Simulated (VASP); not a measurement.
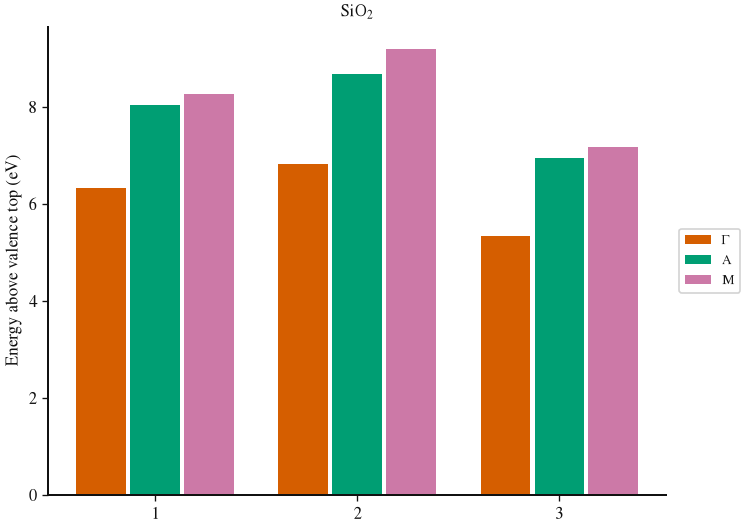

Lowest conduction level at each named k point, counted from the valence-band top at Γ, by several methods on one cell of rutile-type SiO$_{2}$, space group P4_2/mnm, 6 atoms in the cell; a = 4.192 Å, c = 2.683 Å (tetragonal axes). All runs are without spin-orbit coupling and carry no moments.

**Which column is which method? They are TB-mBJ, PBEsol and r2SCAN.**

1 is r2SCAN; 2 is TB-mBJ; 3 is PBEsol.

```
method  program  Γ (eV)  A (eV)  M (eV)
PBEsol     VASP    5.34    6.94    7.17
r2SCAN     VASP    6.33    8.03    8.26
TB-mBJ     VASP    6.83    8.68    9.19
```

**Does TB-mBJ shift these levels rigidly from PBEsol?**

The shifts are +1.49 eV at Γ, +1.74 eV at A and +2.02 eV at M, and at points that aren't plotted +1.81 eV (X), +1.79 eV (Z) and +1.93 eV (R): over the named points that both runs hold, a spread of 0.53 eV on a mean of 1.80 eV, so one shift doesn't describe them.

Settings. PBEsol: VASP PAW PBE potentials, release 64 (Si, O), 6×6×8 k mesh, 520 eV cutoff, Gaussian smearing of 0.02 eV (VASP). r2SCAN: VASP PAW PBE potentials, release 64 (Si, O), 6×6×8 k mesh, 520 eV cutoff, Gaussian smearing of 0.02 eV (VASP 6.6.1). TB-mBJ: VASP PAW PBE potentials, release 64 (Si, O), 6×6×8 k mesh, 520 eV cutoff, Gaussian smearing of 0.02 eV (VASP).

The PAW data sets were made with another functional. The cell was measured hot, at 473 K. The usual form of SiO2 is α-quartz. The cell was derived from a database entry in an earlier step, so it needn't be the measured one. LDA, GGA and most meta-GGA functionals understate gaps. TB-mBJ: this is a model potential built to give gaps, with no total energy.

Wall time of the runs with 6 atoms in the input: PBEsol band structure, 33 s; TB-mBJ band structure, 91 s; r2SCAN band structure, 1.9 min. They ran on one MPI rank of Intel Xeon 6975P-C (Granite Rapids). Launch command: `mpirun -np 1 vasp_std > vasp.out`. The times give a sense of scale, and aren't a controlled comparison. The hosts were shared with other jobs.
